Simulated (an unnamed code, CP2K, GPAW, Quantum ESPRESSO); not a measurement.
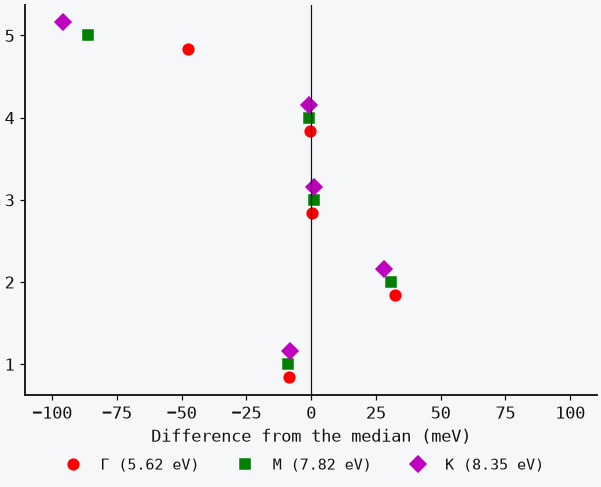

Lowest conduction level at each named k point, counted from the valence-band top at M, for SiO₂, space group P1, 9 atoms in the cell, atoms moved at random, drawn with an rms of 0.05 Å; a = 4.92 Å, b = 4.92 Å, c = 5.43 Å, α = 90.00°, β = 90.00°, γ = 120.00°. Five runs by four programs used PBE (no spin polarisation, no spin-orbit coupling) on the same cell and 6×6×5 k mesh. The plot shows each result less the median of the plane-wave and all-electron runs, which the legend gives. In reduced coordinates of the cell that was run, M is (0.5, 0, 0) and K is (0.333, 0.333, 0). The cell is at 7 GPa in the unnamed code.

**The programs are the unnamed code, unnamed-code LAPW, CP2K, GPAW and Quantum ESPRESSO. Which number lies farthest out, and which program is it likely to be?**

Number 5, off by −96 meV at K; it is CP2K (local basis). The numbers: 1 the unnamed code; 2 GPAW; 3 unnamed-code LAPW; 4 Quantum ESPRESSO; 5 CP2K.

The plane-wave and all-electron programs (unnamed code, Quantum ESPRESSO, unnamed-code LAPW and GPAW) agree within 41 meV at these points. CP2K departs by up to −96 meV (at K).

```csv
program,kind,valence electrons,Γ (eV),M (eV),K (eV)
unnamed code,plane waves,48,5.610,7.808,8.342
GPAW,plane waves,48,5.651,7.848,8.378
unnamed-code LAPW,all-electron,–,5.619,7.818,8.351
Quantum ESPRESSO,plane waves,48,5.618,7.816,8.349
CP2K,local basis,48,5.571,7.731,8.254
```

Settings. Unnamed-code PAW, 420 eV cutoff, Fermi-Dirac smearing of 0.05 eV (unnamed code). GPAW PAW data sets (gpaw-data 1.2.1), 800 eV cutoff, Fermi-Dirac smearing of 0.05 eV (GPAW 26.7.0). all-electron LAPW, Fermi-Dirac smearing of 0.05 eV (unnamed code). SSSP 1.3 efficiency PBE, 748 eV cutoff, Fermi-Dirac smearing of 0.05 eV (Quantum ESPRESSO 7.5). POTENTIAL_UZH Si GTH-PBE-q4, O GTH-PBE-q6; TZVP-MOLOPT-PBE-GTH basis, Fermi-Dirac smearing of 0.05 eV (CP2K 2026.2).

LDA, GGA and most meta-GGA functionals understate gaps. The cell comes from a database of computed structures, and whether it is the stable form of this composition wasn't checked. CP2K: the basis of atomic orbitals isn't converged, which shifts gaps and empty levels.

Wall times with 9 atoms in the input: PBE single point in the unnamed code (2 runs), 9.5 s to 2.5 min each on 4 to 8 threads. They ran on various AMD EPYC and Arm Neoverse processors. The times give a sense of scale. The hosts were shared with other jobs. The unnamed code was a development build.
